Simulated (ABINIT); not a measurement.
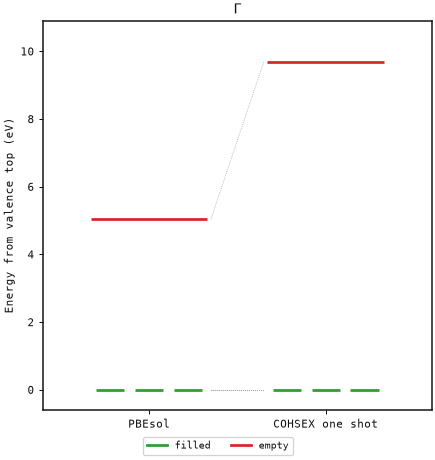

Levels at Γ in PBEsol and in COHSEX one shot, each set counted from its own valence top. Only the states that were corrected are drawn, so degenerate partners can be missing.

System: rocksalt NaCl, space group Fm-3m (No. 225), 2 atoms in the primitive cell; cubic a = 5.588 Å. Starting point: PBEsol, PseudoDojo NC SR PBEsol v0.4.1 standard, no spin polarisation, no spin-orbit coupling, 4×4×4 k mesh, 1034 eV cutoff, fixed occupations (ABINIT 10.8.3 (patched build)). Many-body step: COHSEX one shot with cutoff of the screening (Ha) 5, bands in the sums 50, wave-function cutoff in the screening (Ha) 23 and frequency treatment static.

What does COHSEX one shot do to the gap?

Over the k points that were corrected, the smallest gap goes from 5.04 eV in PBEsol (direct at Γ) to 9.70 eV in COHSEX one shot (direct at Γ), a change of +4.66 eV (+92 %).

| k point | PBEsol direct gap (eV) | COHSEX one shot direct gap (eV) |
| --- | --- | --- |
| Γ | 5.04 | 9.70 |

The k mesh is coarse (spacing up to 0.49 Å⁻¹), so the values aren't converged. The k mesh is coarse for a many-body step. The cell is a database's computed one. Bands, cutoffs and mesh are finite, so these values aren't at the basis limit.

Run time: the ABINIT run behind this (2 atoms in its input) took 65 s of wall time on one thread of Arm Neoverse V1. The command was `abinit run.abi > log 2>&1`. The host was shared, so the time is rough.
